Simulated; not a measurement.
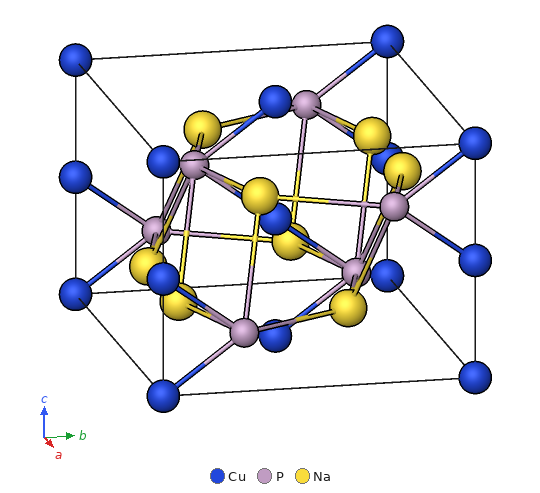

This ball-and-stick model is shown slightly off an axis. The lines enclose the conventional unit cell; boundary atoms appear with their images.

Size of the cell: a = 8.744 Å, b = 7.040 Å, c = 5.346 Å, α = 90.00°, β = 90.00°, γ = 90.00°.

The composition is Na₂CuP.

What kind of lattice is this?

Base-centred orthorhombic.

Describe the environment of the Cu atoms.

Two P in a linear arrangement at about 2.3 Å. Not all metal-metal contacts are counted.

How far does the bonding extend?

With all bonds counted the structure is a three-dimensional framework. Leaving out the bonds to Na, what remains is CuP chains along [001].

About the cell: it is a structure as deposited in the Crystallography Open Database, scaled to 102.6 % of the listed volume, and it is unrelaxed. It went into a calculation with the program.

Timing: the run behind this (8 atoms in its input) took 82 s of wall time on one thread (processor not recorded). The program was a development build.
